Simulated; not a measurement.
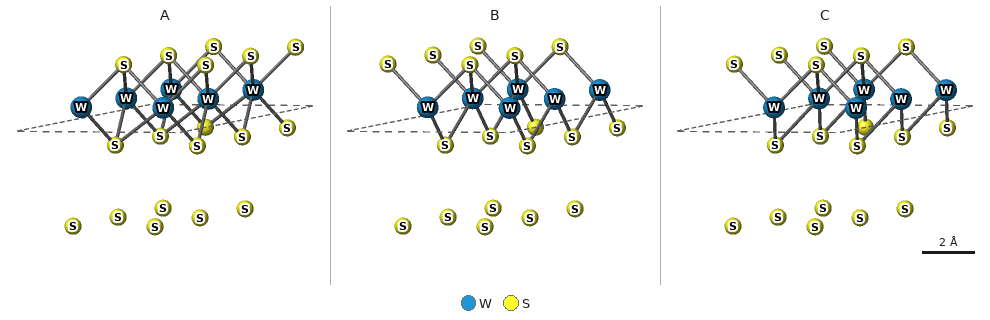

A scan of crystalline WS₂ (R3m) along one coordinate. Style: ball-and-stick. Shown: the layers on both sides of the dashed plane, from the side, nearly along that plane.

The calculation used an electronic-structure code, DFT PBEsol, scalar-relativistic, plane waves, PAW. Set-up: plane-wave cutoff 420 eV; k-point mesh 10 × 10 × 2; occupations gaussian; smearing width 0.05 eV; no spin polarisation. Energies (free energies at the smearing named) are counted from the cell as listed in its source, which wasn't relaxed.

> What is being scanned?

The crystal above a cut along the (0 0 −1) plane of the conventional cell (between a plane of S below and one of W above, 1.58 Å apart) is slid rigidly by fractions of an in-plane lattice vector 3.16 Å long (a generalised stacking fault). In the frames the slip is 0.10 (A), 0.30 (B), 0.50 (C). One cut stands in each cell, which starts 18.5 Å high; nothing is relaxed, and the dashed outline marks the cut. Their energies are 914 mJ/m², 6249 mJ/m², 9353 mJ/m².

Limits of the set-up: without a dispersion correction the spacing of layers or molecules that only dispersion holds together is unreliable.

Time and hardware: 6 of the runs behind this (PBEsol single point; inputs of 9 atoms) needed 9.5 to 45 s of wall time each (median 37 s), on 2 threads of Intel Xeon at 2.7 GHz. Launch command: `dft run input.yaml --threads 2 --pin off --max-ram 5120MiB --backend cpu --events-out ev --progress --plain --runs-dir out`. The hosts were shared with other jobs. The program was a development build.
